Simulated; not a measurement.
**A Fermi-surface study of Cd2Hg (space group I4/mmm, No. 139)**

Input

```yaml
crystal:
  lattice:
    - [-2.00902422, 2.00902422, 4.29086768]
    - [2.00902422, -2.00902422, 4.29086768]
    - [2.00902422, 2.00902422, -4.29086768]
  atoms:
    - { symbol: Cd, position: [0.33421011, 0.33421011, 0.0] }
    - { symbol: Cd, position: [0.66578989, 0.66578989, 0.0] }
    - { symbol: Hg, position: [0.0, 0.0, 0.0] }
basis:
  ecutwfc: 420
kpoints:
  mp_grid: { grid: [14, 14, 14] }
hamiltonian:
  xc: pbe
scf:
  occupations: { method: gaussian, width: 0.05 }
output:
  forces: true
  eigenvalues: true
  eigenstates:
    nscf_kmesh: { grid: [24, 24, 24] }
    top_band: c6
    de_dk: true
    localisation: true
  stress: true
checkpoint:
  write: ck
  compress: false
  write_wavefunctions: false
  write_every: 100000
```

Command:

```sh
dft run input.yaml --threads 1 --pin off --max-ram 3072MiB --backend cpu --events-out ev --progress --plain --runs-dir out
```

Computed with an electronic-structure code, DFT PBE, scalar-relativistic, plane waves, PAW; levels and slopes on a dense k mesh at the converged density. No spin polarisation. k mesh for the levels: 24×24×24. The geometry was not relaxed. The cell comes from a database of computed structures, not from a measurement.

## 1. The sheets

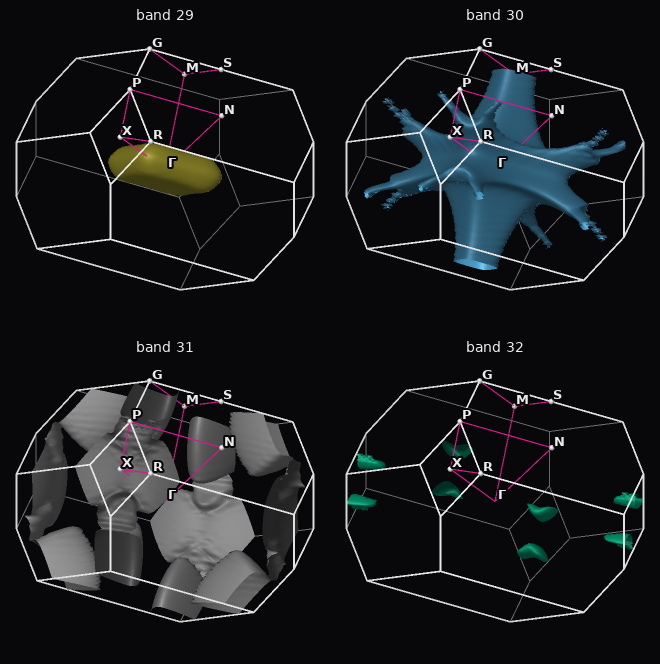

The figure shows the computed Fermi surface of this crystal. Each panel holds one band. The brighter face of a sheet looks towards empty states.

**Describe the Fermi surface sheet by sheet.**

Four bands cross the Fermi level; this is a three-dimensional metal.

Band 29: one hole pocket centred at Γ (2.9 % of the zone).
Band 30: an open hole network that joins neighbouring zones in all directions (15 % of the zone).
Band 31: one open electron tube parallel to Γ–M.
Band 32: four electron pockets on the X–P line (each 0.13 % of the zone).
A pocket cut by a face of the zone is counted once with the part on the opposite face.
The shape of the surface of band 30 changes its kind within 0.06 eV of this level, so small parts may appear, vanish, join or separate.

## 2. Speeds

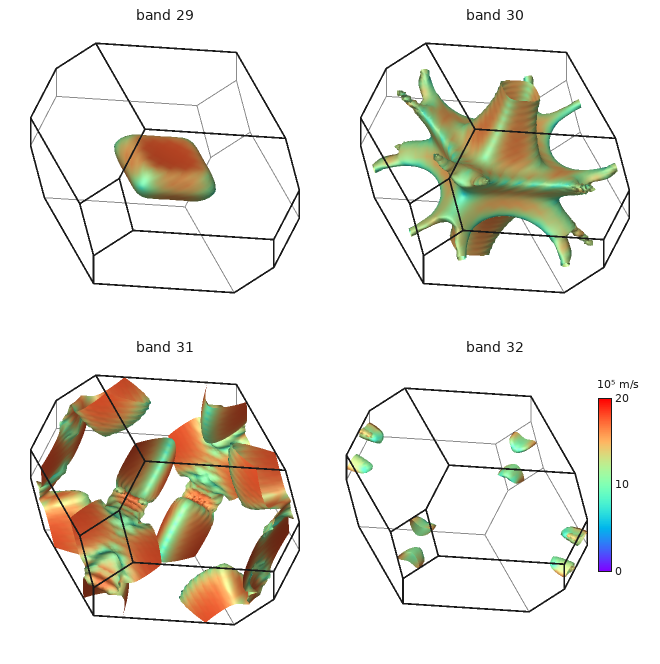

Fermi surface of this crystal, coloured by the Fermi speed.

**How fast are the electrons on each sheet?**

Band 29: 10 to 17 × 10⁵ m/s over most of the sheet, 14 × 10⁵ m/s on average over states. Band 30: 9.2 to 16 × 10⁵ m/s over most of the sheet, 13 × 10⁵ m/s on average over states. Band 31: 10 to 18 × 10⁵ m/s over most of the sheet, 14 × 10⁵ m/s on average over states. Band 32: 8.9 to 15 × 10⁵ m/s over most of the sheet, 12 × 10⁵ m/s on average over states.

## 3. Weight on the atoms

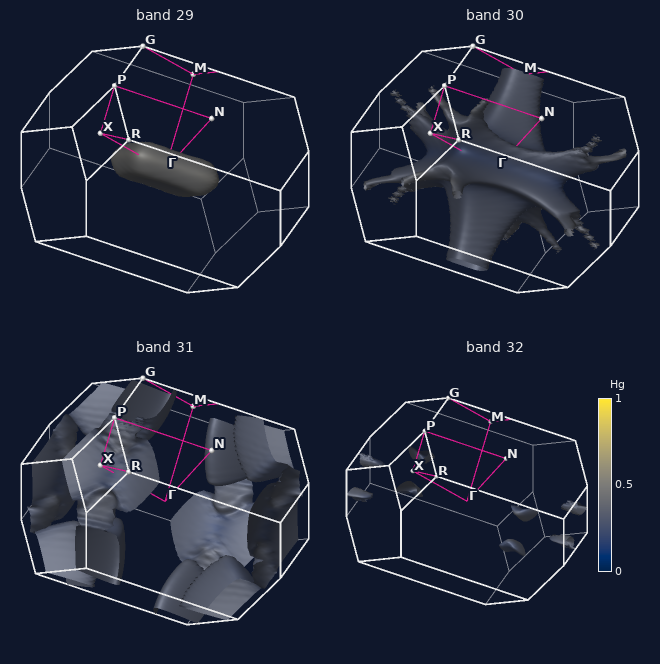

Fermi surface of this crystal, coloured by the weight of the states on Hg (Voronoi cells).

**How much Hg character do the sheets have, and what else?**

Band 29: Cd (55 %) and Hg (45 %). Band 30: Cd (67 %) and Hg (33 %). Band 31: Cd (67 %) and Hg (33 %). Band 32: Cd (68 %) and Hg (32 %).

## 4. Cuts and bands

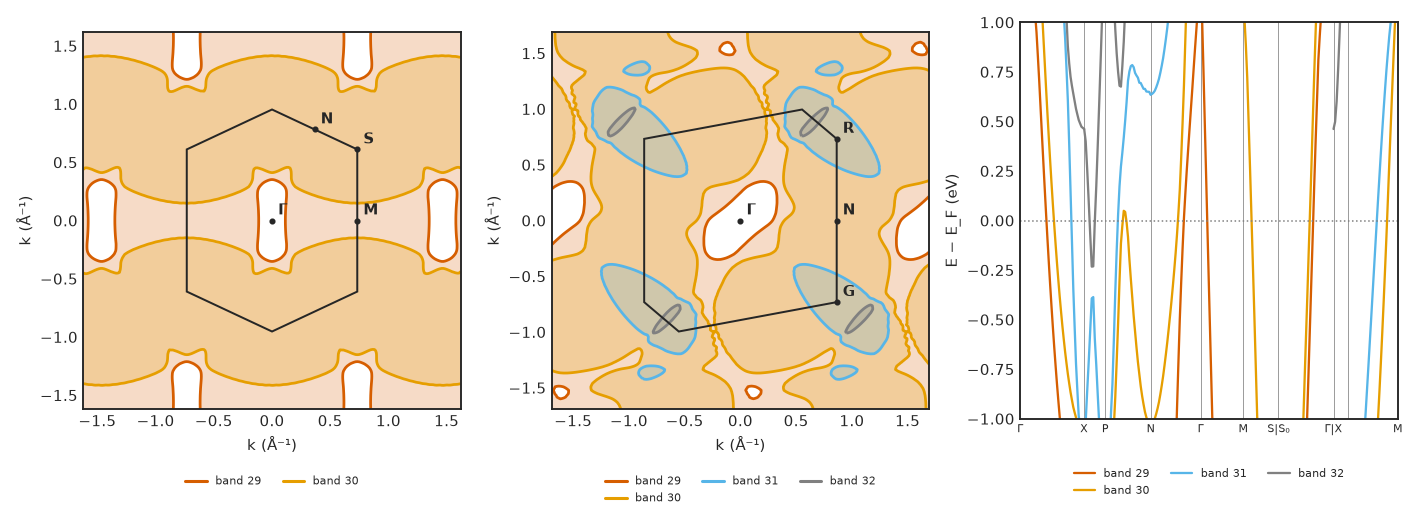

This crystal: cuts through the Fermi surface in the plane through Γ, M and N and the plane through Γ, N and R, filled states shaded, and the bands that cross the Fermi level.

**For each band, read its level at the labelled points (eV from the Fermi level).**

```json
{"band": "band 29", "Γ": "above", "M": "below", "X": "below", "P": "below", "N": "below"}
{"band": "band 30", "Γ": "above", "M": "above", "X": "below", "P": "below", "N": "below"}
{"band": "band 31", "Γ": "above", "M": "above", "X": "below", "P": "below", "N": "+0.64"}
{"band": "band 32", "Γ": "above", "M": "above", "X": "+0.46", "P": "above", "N": "above"}
```

Negative values are filled states; "above" and "below" lie outside the plotted window.

Spin-orbit coupling is left out; with Cd and Hg it can split, shift or remove sheets. Necks and pockets thinner than about two mesh steps aren't resolved, so separate pockets may in truth be joined.

Cost: 120 s on 1 thread of Arm Neoverse V2, with other jobs on the host, peak memory 1.3 GiB.
